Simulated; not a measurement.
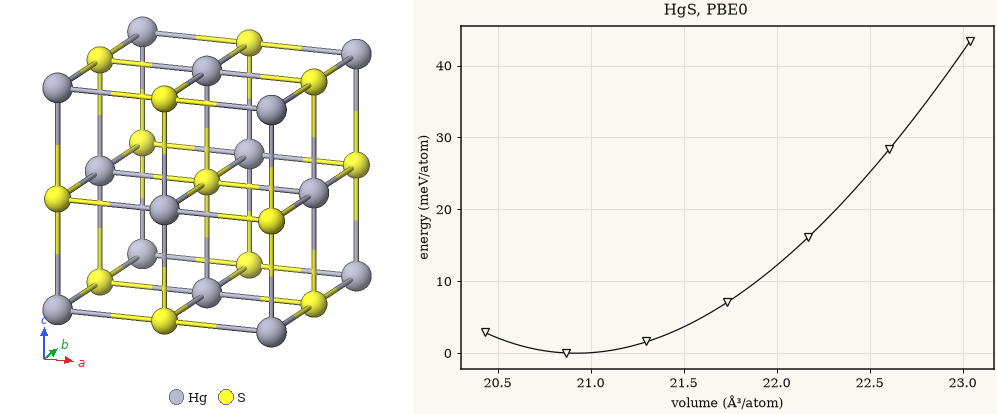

The plot gives the computed energy against volume for HgS, space group Fm-3m (No. 225). The conventional cell is drawn beside the plot.

Starting cell:
```
CELL_PARAMETERS angstrom
0.00000 2.79076 2.79076
2.79076 0.00000 2.79076
2.79076 2.79076 0.00000
ATOMIC_POSITIONS crystal
Hg 0.00000 0.00000 0.00000
S 0.50000 0.50000 0.50000
```

Method: plane-wave DFT, no spin polarisation; energies at scaled volumes of the given cell, shape and fractions fixed, counted from the fit's minimum, third-order Birch-Murnaghan fit. Level: PBE0.

k mesh 6×6×6; occupations Fermi–Dirac; smearing width 0.05 eV; potentials built-in PAW; wave cutoff 420 eV; density cutoff 1680 eV.

From this curve and the settings, what does the calculation give for the pressure at the same points?

The pressure falls from 2.00 GPa at volume 20.43 Å³/atom to −6.03 GPa at 23.04 Å³/atom, and changes sign near 20.92 Å³/atom.

```json
{"volume (Å³/atom)": "20.43", "pressure (GPa)": "2.00"}
{"volume (Å³/atom)": "20.87", "pressure (GPa)": "0.20"}
{"volume (Å³/atom)": "21.30", "pressure (GPa)": "-1.29"}
{"volume (Å³/atom)": "21.74", "pressure (GPa)": "-2.70"}
{"volume (Å³/atom)": "22.17", "pressure (GPa)": "-3.95"}
{"volume (Å³/atom)": "22.60", "pressure (GPa)": "-5.06"}
{"volume (Å³/atom)": "23.04", "pressure (GPa)": "-6.03"}
```

Note: spin-orbit coupling left out, heavy elements.

Cost: the PBE0 equation of state behind this (2 atoms in its input) took 2.1 min on 2 threads of AMD EPYC 7R13 (Zen 3). The host was shared, so the time is rough. The program was a development build.
